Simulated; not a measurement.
Given this structure:

```yaml
crystal:
  lattice:
    - [3.99097, 0.00000, 0.00000]
    - [0.00000, 3.99097, 0.00000]
    - [0.00000, 0.00000, 3.99097]
  atoms:
    - { symbol: Cu, position: [0.00000, 0.00000, 0.00000] }
    - { symbol: Cu, position: [0.00000, 0.50000, 0.50000] }
    - { symbol: Cu, position: [0.50000, 0.00000, 0.50000] }
    - { symbol: Cu, position: [0.50000, 0.50000, 0.00000] }
```

Question: Interpret the file: composition, symmetry and coordination.

Answer: The element is copper. It belongs to space group Fm-3m (No. 225) and has a face-centred cubic lattice. This arrangement goes by the name face-centred cubic (Cu type). The cell holds four atoms. Cu is coordinated by twelve Cu in a cuboctahedral arrangement at 2.82 Å. The bonds build a three-dimensional framework.

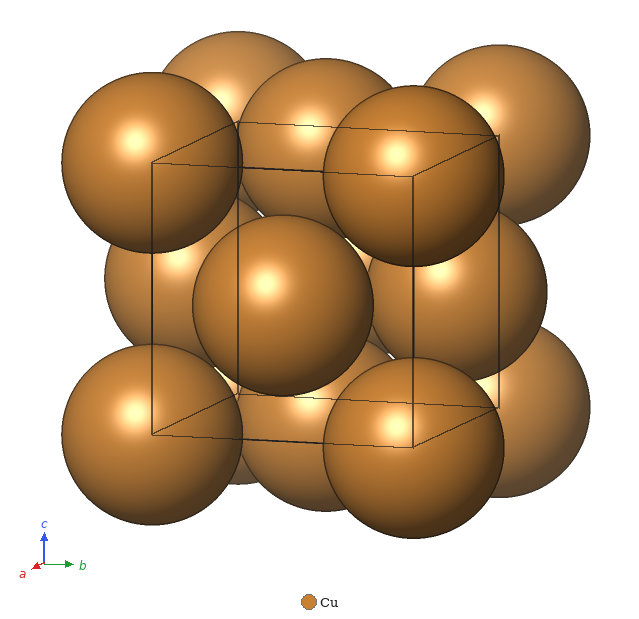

Space-filling drawing of the structure, looking slightly off an axis. The box is the conventional unit cell; atoms on or close to its faces, edges and corners are drawn wherever they repeat.

Starting structure: a structure as deposited in the Crystallography Open Database, with elements exchanged, so it need not be a known form of the compound. The cell was then strained or its atoms displaced on purpose. The program was used for an electronic-structure calculation on it.

At this level of theory the cell isn't at rest (stretched, at -24 GPa), so its distances can differ from those at equilibrium, the more so the softer the solid.

Time and hardware: the PBEsol single point behind this took 3.2 s of wall time on one thread (processor not recorded). The command was `dft run input.yaml --threads 1 --pin off --max-ram 1331MiB --backend cpu --events-out ev --progress --plain --runs-dir out`. The program was a development build.
